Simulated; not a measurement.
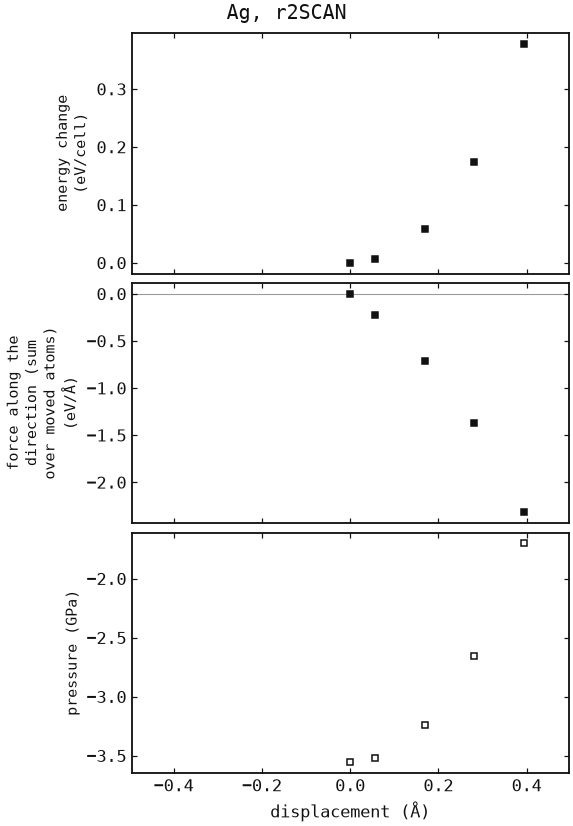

The plot gives the computed energy change, force along the direction (sum over moved atoms) and pressure against displacement for Ag, space group Im-3m (No. 229).

Structure:
```xyz
8
Lattice="3.3113 3.3113 -3.3113 3.3113 -3.3113 3.3113 -3.3113 -3.3113 -3.3113" Properties=species:S:1:pos:R:3 pbc="T T T"
Ag   -1.6557   -1.6557   -1.6557
Ag    0.0000    0.0000   -3.3113
Ag    0.0000   -3.3113    0.0000
Ag    1.6557   -1.6557   -1.6557
Ag    0.0000    0.0000    0.0000
Ag    1.6557    1.6557   -1.6557
Ag    1.6557   -1.6557    1.6557
Ag    3.3113    0.0000    0.0000
```

How it was computed, with an electronic-structure code: one atom of a crystal moved along a line, all else fixed, by plane-wave density functional theory with PAW datasets, free energies less that of the undisturbed cell, pressure positive in compression; scalar-relativistic. Level: r2SCAN, no spin polarisation.

- wave cutoff: 500 eV
- k mesh: 10×10×10
- occupations: Gaussian
- smearing width: 0.15 eV
- k shift: (0, 0, 0) (mesh steps)
- start: as given
- moved atom: 1
- direction: (0.5774, 0.5774, 0.5774) (Cartesian unit vector)

The points at displacement −0.3375, −0.1125, 0.225 and 0.45 follow from computed ones by symmetry.

The points at displacement −0.4500 Å, −0.3375 Å, −0.2250 Å, −0.1125 Å, 0.1125 Å, 0.2250 Å, 0.3375 Å and 0.4500 Å are left out of the plot. What values does the calculation give there?

```tsv
displacement (Å)	energy change (eV/cell)	force along the direction (sum over moved atoms) (eV/Å)	pressure (GPa)
-0.4500	0.5256	2.97	-1.056
-0.3375	0.2622	1.80	-2.233
-0.2250	0.1068	1.02	-2.993
-0.1125	0.0253	0.46	-3.419
0.1125	0.0253	-0.46	-3.419
0.2250	0.1068	-1.02	-2.993
0.3375	0.2622	-1.80	-2.233
0.4500	0.5256	-2.97	-1.056
```

Note: reference crystal is not relaxed.

Timing: 9 of the runs behind this (r2SCAN single point; inputs of 8 atoms) needed 33 s to 2.7 min of wall time each (median 1.7 min), on 2 threads of Intel Xeon Platinum 8259CL (Skylake/Cascade Lake). Launch command: `dft run input.yaml --threads 2 --pin off --max-ram 5120MiB --backend cpu --events-out ev --progress --plain --runs-dir out`. The hosts were shared, and the program was a development build.
